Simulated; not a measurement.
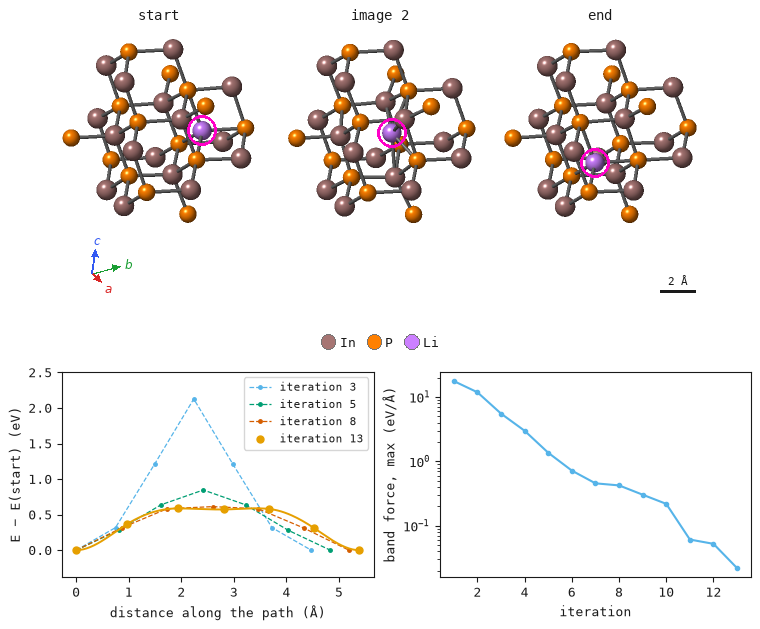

A nudged-elastic-band calculation for a defect cell of composition LiIn8P8 (17 atoms in the cell). Images are numbered from 0 (start) to 6 (end). The plot follows the band through its iterations. A ball-and-stick model of the atoms within 6.3 Å of the middle of the path, seen slightly off an axis. The moving atom is ringed, with any periodic copies. Bonds to atoms that aren't drawn are left out.

All numbers below come from DFT PBE, scalar-relativistic, plane waves, PAW. Run with plane-wave cutoff 420 eV; k-point mesh 3 × 3 × 3; Gaussian smearing 0.02 eV; 5 movable images; climbing image.

### Judge this run.

The run is converged, with reservations. The band converged in 13 iterations. The largest component of the band force went from 18 to 0.022 eV/Å. The climbing image converged on the top of the path. Its curvatures weren't checked. The first iteration put the highest image at 6.71 eV. The two ends have the same energy, and the highest point, image 2, lies 0.59 eV above the start.

Limits of the set-up: the periodic images lie only 8.4 Å apart, so the values are limited by the cell's size.

The run took 19 min on 4 threads of Intel(R) Xeon(R) Platinum 8488C (Sapphire Rapids), with other jobs on the host, peak memory 2.8 GiB.
